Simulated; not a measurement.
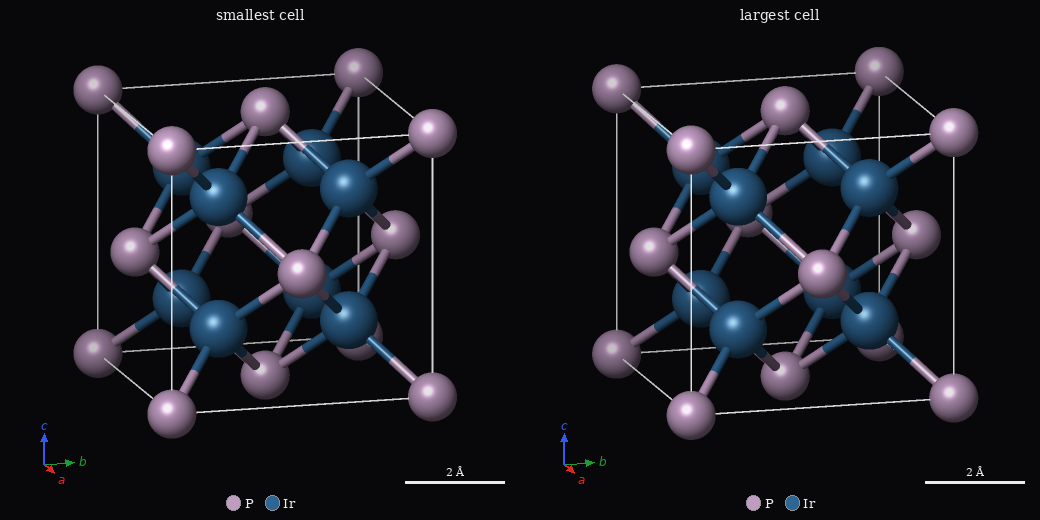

PIr2, fluorite (CaF₂ type), space group Fm-3m (No. 225), relaxed (cell and atoms, zero pressure) with four choices of dispersion term on top of PBEsol; the smallest and the largest of the relaxed conventional cells are drawn to one scale (sticks follow a distance rule). The start was a structure as deposited in the Crystallography Open Database.

Alike in all runs: unnamed code; functional PBEsol; potentials built-in PAW; cutoff 420 eV; k mesh 8 × 8 × 8 on the run's cell of 3 atoms; occupations fermi-dirac, width 0.05 eV; no spin polarisation; no spin-orbit coupling. All runs are metallic.

| level | volume (Å³/atom) | a (Å) |
| --- | --- | --- |
| D3(BJ) | ? | ? |
| none | 14.12 | 5.533 |
| D4 | 13.90 | 5.505 |
| D3(BJ)-ATM | 13.88 | 5.502 |

What does D3(BJ) give?

Answer. Volume 13.80 Å³/atom; a 5.492 Å. That is the smallest volume of all.

Order the levels by the relaxed volume, smallest first.

Answer. D3(BJ) (13.80 Å³/atom), D3(BJ)-ATM (13.88 Å³/atom), D4 (13.90 Å³/atom), none (14.12 Å³/atom). Rows within a few tenths of a per cent can't be told apart.

Caveat: the plane-wave basis is chosen anew once the cell has moved, so the energies of steps on either side of that aren't comparable; pairwise dispersion terms can overbind metals strongly; spin-orbit coupling is left out, which matters for Ir, if less for volumes and forces than for levels.

Run times: 4 timed runs behind this (inputs of 3 atoms) took 3.1 to 4.3 s of wall time each, on 2 threads of Intel Xeon Platinum 8375C (Ice Lake). Among them: PBEsol cell relaxation, 3.1 s; PBEsol+D3(BJ) cell relaxation, 3.8 s; PBEsol+D4 cell relaxation, 4.3 s. The times give a sense of scale, and aren't a controlled comparison. The hosts were shared with other jobs. The program was a development build.
